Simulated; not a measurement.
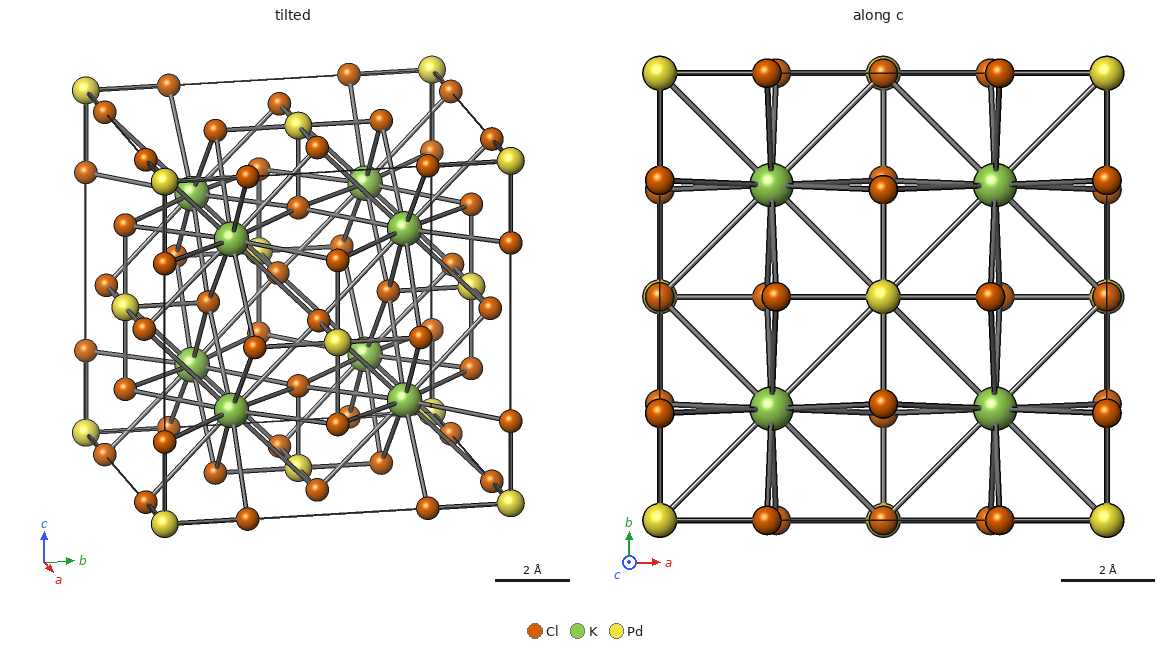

Ball-and-stick representation of a periodic structure, projected slightly off an axis and along the c axis. The frame is the conventional unit cell; atoms at its boundary are shown with their periodic copies. Cell: a = 9.72 Å, b = 9.72 Å, c = 9.72 Å, α = 90.00°, β = 90.00°, γ = 90.00°.

The picture shows a structure as deposited in the Crystallography Open Database, scaled to 102.5 % of the listed volume; the geometry isn't optimised. A calculation with the program used it as input.

### What structure is drawn here?

The stoichiometry is K2PdCl6. It is face-centred cubic, space group Fm-3m (No. 225). In the cell are 8 K, 4 Pd, 24 Cl, which makes 4 formula units. About every Cl there are four K and one Pd in a distorted square pyramidal arrangement (about 3.4 Å to K, 2.3 Å to Pd). About every K there are twelve Cl in a cuboctahedral arrangement at about 3.4 Å. The coordination shell of Pd holds six Cl in an octahedral arrangement at about 2.3 Å. With all bonds counted the structure is a three-dimensional framework. Leaving out the bonds to K, what remains is separate PdCl6 groups.

The numbers come from DFT, PAW plane waves, r2SCAN, using a basis cut at 500 eV, k-points about 0.22 Å⁻¹ apart, Gaussian smearing of 0.032 eV, no spin polarisation.

### Does it come out as a metal, or with a gap?

A semiconductor at this level, with a gap of 1.39 eV on the k-mesh.

### State the Bader charges by element.

K +0.89 e; Pd +1.04 e; Cl -0.47 e.

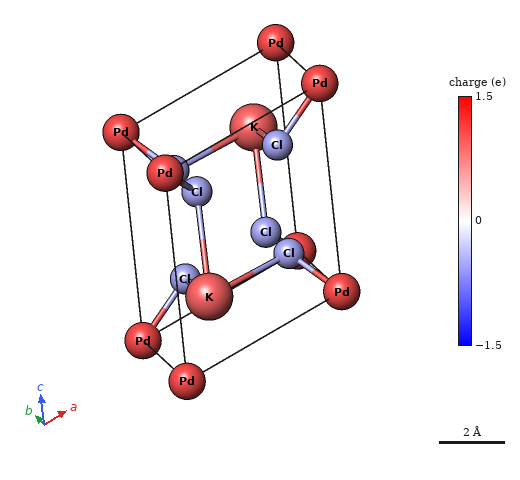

The atoms coloured by those charges. The run's cell of 9 atoms is drawn, so axes and origin can differ from the first picture.

### Is the structure in equilibrium?

No. The largest force is 0.04 eV/Å, on Cl. The pressure is 0.1 GPa, close to zero.

The run behind this (9 atoms in its input) took 80 s of wall time on one thread (processor not recorded). The program was a development build.
